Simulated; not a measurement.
```
Ag Cl
1.0
     3.45146   -3.45146    0.00000
     0.00000    3.45146   -3.45146
     3.18570    3.18570    3.18570
Ag Cl
3 3
Direct
  0.00000 0.00000 0.00000
  0.66667 0.33333 0.33333
  0.33333 0.66667 0.66667
  0.33333 0.66667 0.16667
  0.00000 0.00000 0.50000
  0.66667 0.33333 0.83333
```

Space group R-3m; a cell that goes back to a database of computed crystals (as listed there, or changed since), not necessarily the ambient phase.

Level of theory: DFT PBEsol, scalar-relativistic, plane waves, PAW.

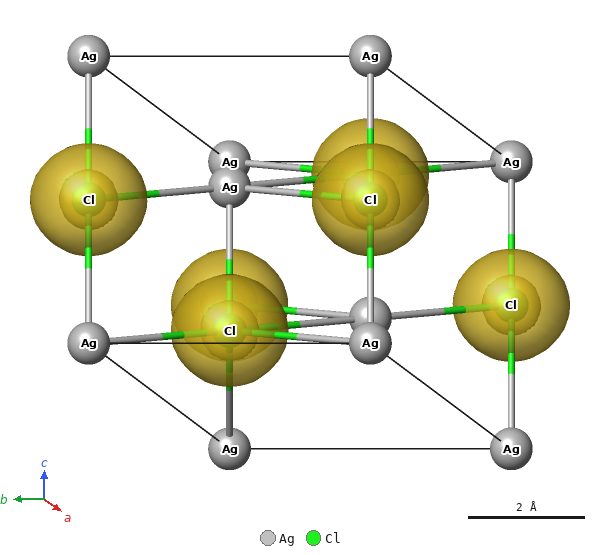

AgCl. Isosurface of the ELF at 0.8 (yellow), seen at an oblique angle. Only the valence region is drawn (cores and ρ < 0.01 e/Å³ removed). Sticks mark near contacts.

Core electrons are frozen (PAW), and the valence fields are smoothed inside the atomic spheres.

> Where are the electrons localised?

The surface consists of three regions wrapped around Cl (the valence shell of each), counted in one cell of 6 atoms. Any copies at cell faces, edges or corners count once. Along the contacts the grid gives the following. Ag–Cl (2.76 Å): the ELF peaks at about 0.85 in the valence shell of Cl, 0.8 Å from its nucleus, and drops to about 0.10 between the two atoms; no shared electron pair shows on this line. Ag–Cl (2.96 Å): the ELF peaks at about 0.85 in the valence shell of Cl, 0.8 Å from its nucleus, and drops to about 0.10 between the two atoms: no localised pair shows between them.

Time and hardware: the PBEsol single point behind this (2 atoms in its input) needed 8.3 s (wall time) on one thread of Arm Neoverse V1, with a peak memory of 0.37 GiB. Command: `dft run input.yaml --threads 1 --pin off --max-ram 2048MiB --backend cpu --events-out ev --progress --plain --runs-dir out`. The host was shared, and the program was a development build.
